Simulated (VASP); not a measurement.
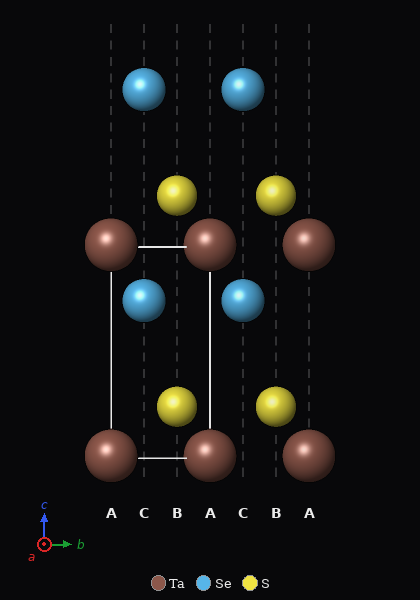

The picture looks along a close-packed row of the hexagonal mesh; c points upwards. The dashed lines mark the three columns A (0, 0), B (1/3, 2/3) and C (2/3, 1/3). The sequence starts with the first layer at or above the cell's origin.

TaSeS (space group P3m1, No. 156). Coordinates: the geometry relaxed with VASP, VASP Kohn-Sham DFT of a periodic cell, SCAN, VASP PAW PBE potentials, recommended.

Read off the stacking sequence over one period.

Answer. Ta(A) – S(B) – Se(C) (three layers in 6.32 Å).

How are the S and Se layers alone stacked?

Answer. S and Se layers alone: BC, the hexagonal close-packed type.

Which positions between or in the S and Se layers do the other atoms fill?

Answer. Ta: one octahedral site, counted in one hexagonal cell. One of the two gaps between S and Se layers is empty, 3.18 Å wide.

What short polytype symbol fits?

Answer. Polytype symbol 1T, the symbol of a layered MX2 polytype (number of slabs in the repeat and lattice).

Timing: the SCAN cell relaxation behind this (3 atoms in its input) took 19 min (wall time) on one MPI rank of Intel Xeon Platinum 8488C (Sapphire Rapids). Launch command: `mpirun -np 1 vasp_std > vasp.out`. The host was shared, so the time is rough.
